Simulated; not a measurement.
Read the following structure.

```
Pt S
1.0
     3.47585    0.00000    0.00000
     0.00000    3.47585    0.00000
     0.00000    0.00000    6.11389
Pt S
2 2
Direct
  0.50000 0.00000 0.50000
  0.00000 0.50000 0.00000
  0.00000 0.00000 0.75000
  0.00000 0.00000 0.25000
```

**Characterise the structure given above.**

The compound is PtS. The atoms follow space group P4_2/mmc (No. 131); the Bravais lattice is primitive tetragonal. Counting shared atoms by their share gives 2 Pt, 2 S, or 4 atoms. Pt is linked to four S in a distorted square planar arrangement at 2.31 Å. S is coordinated by four Pt in a distorted tetrahedral arrangement at 2.31 Å. The bonds build a three-dimensional framework.

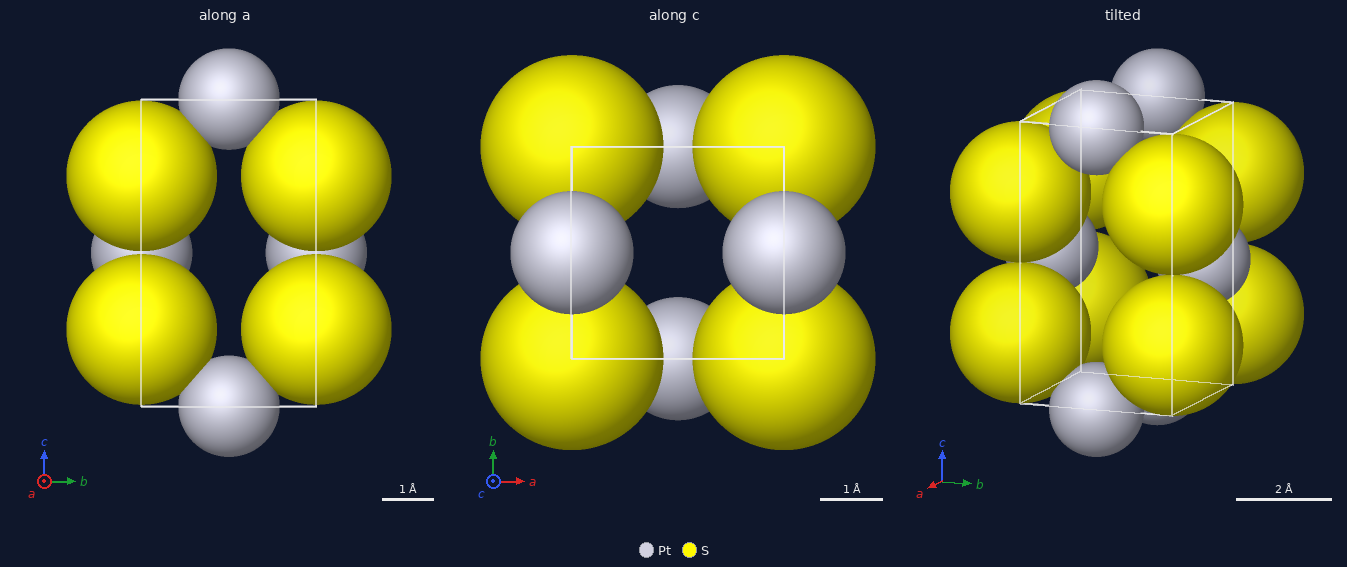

Shown here is a space-filling view of the crystal, taken along the a axis, along the c axis and slightly off an axis. Thin lines show the conventional unit cell, with boundary atoms drawn in all their periodic places.

Its origin is a structure listed in the Materials Project. Earlier steps of the study may have refined or changed the cell and positions. A calculation with the program used it as input.

Timing: the r2SCAN+rVV10 single point behind this (4 atoms in its input) needed 8.5 s (wall time) on 2 threads of AMD EPYC 7R13 (Zen 3), with a peak memory of 0.77 GiB. Launch command: `dft run input.yaml --threads 2 --pin off --max-ram 29491MiB --backend cpu --events-out ev --progress --plain --runs-dir out`. The host was shared, so the time is rough. The program was a development build.
